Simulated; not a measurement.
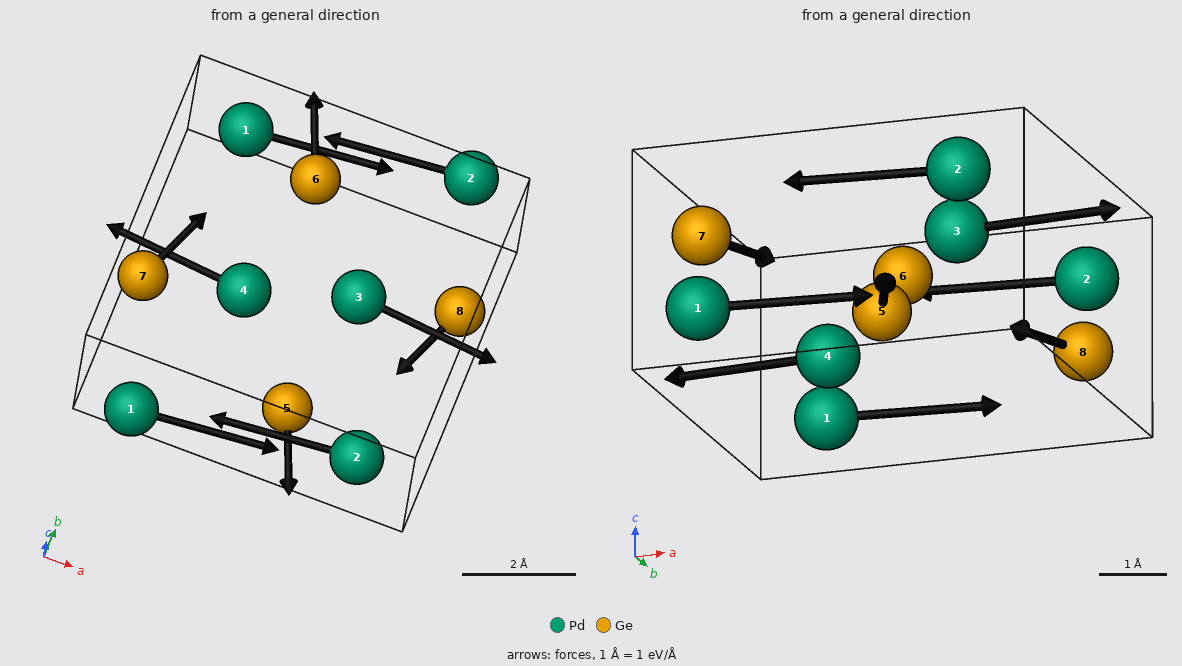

A spheres-only rendering, viewed from two general directions. The box is the simulation cell; atoms on or close to its faces, edges and corners are drawn wherever they repeat. The arrows are the computed forces on the atoms.

System: GePd. Electronic-structure method: DFT, PAW plane waves, PBE. Parameters: plane waves up to 420 eV, a 6×6×10 sampling of the Brillouin zone, Fermi-Dirac smearing of 0.1 eV, no spin polarisation.

### Is the structure at rest?

No. The atoms still feel forces of up to about 2.3 eV/Å, far above a usual threshold of 0.01 to 0.03 eV/Å.

### Identify the atom with the maximum force.

All Pd atoms, about 2.3 eV/Å.

### Give the mean magnitude of the force by element.

Mean magnitudes: about Ge 1.3 eV/Å, Pd 2.3 eV/Å.

The geometry is that of a structure as deposited in the Crystallography Open Database, scaled to 101.2 % of the listed volume, without relaxation. The program was used for an electronic-structure calculation on it.

The run behind this (8 atoms in its input) took 2.9 min of wall time on one thread of Arm Neoverse V1, with a peak memory of 0.85 GiB. The host was shared with other jobs. The program was a development build.
